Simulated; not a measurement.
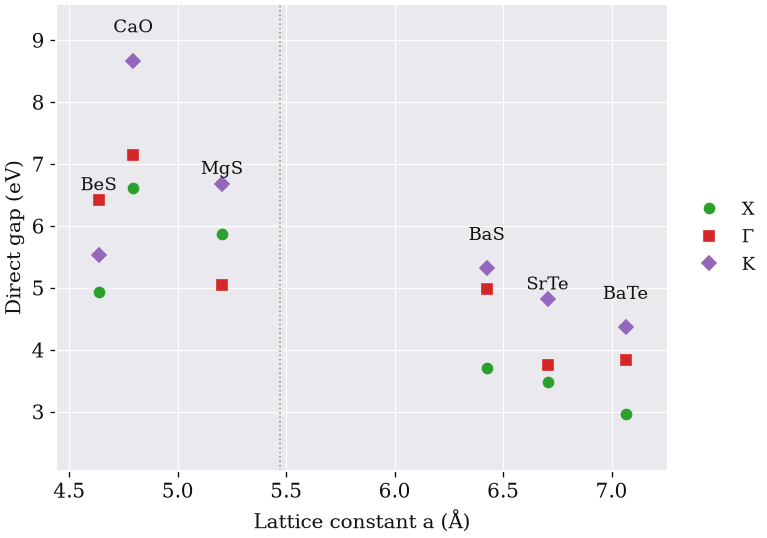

Direct gap at each named k point, for seven rocksalt crystals against the lattice constant, each in a cell relaxed with r2SCAN. All by the program with dielectric-dependent PBE0, without spin-orbit coupling, no moments; potentials: built-in PAW set.

```
compound  a (Å)  k mesh  X (eV)  Γ (eV)  K (eV)  smallest gap found (eV)
     BeS  4.635   6×6×6    4.93    6.42    5.52                     1.60
     CaO  4.795   6×6×6    6.62    7.15    8.67                     6.19
     MgS  5.203   6×6×6    5.88    5.05    6.68                     4.07
     BaS  6.424   6×6×6    3.71    4.98    5.32                     3.57
    SrTe  6.705   4×4×4    3.49    3.76    4.81                     2.69
    BaTe  7.065   4×4×4    2.96    3.83    4.36                     2.56
```

MgSe (a = 5.473 Å, dotted line) is left out. Estimate its value at Γ.

A straight line through the other values at Γ gives 5.58 eV. The run gives 4.60 eV at X, 3.52 eV at Γ and 5.50 eV at K, so the line misses by 2.07 eV: a straight line in the lattice constant doesn't capture this level.

Does the value at Γ follow the lattice constant?

Loosely: it tends to fall by about 1.1 eV per Å (correlation −0.74). More than one element changes from compound to compound, so size isn't the only cause. The lowest value is 3.52 eV (MgSe) and the highest 7.15 eV (CaO).

The PAW data sets were made with another functional. Spin-orbit coupling is left out, which matters for Ba, Te and Se. BeS, MgS, MgSe, SrTe and BaTe: the k mesh is thin for exact exchange. The usual form of BeS is zincblende. In BeS, CaO, MgS, MgSe, BaS, SrTe and BaTe the smallest gap is indirect or lies off these points.

Timing: 7 timed runs behind this (inputs of 2 atoms) took 18 s to 2.3 min of wall time each (median 24 s), on 2 threads of various AMD EPYC and Arm Neoverse processors (where recorded), plus one NVIDIA H100 GPU for one of the runs. Launch command of the longest: `dft run input.yaml --threads 2 --pin off --max-ram 2211MiB --backend cpu --events-out ev --progress --plain --runs-dir out`. Some hosts were shared, so the times are rough. The program was a development build.
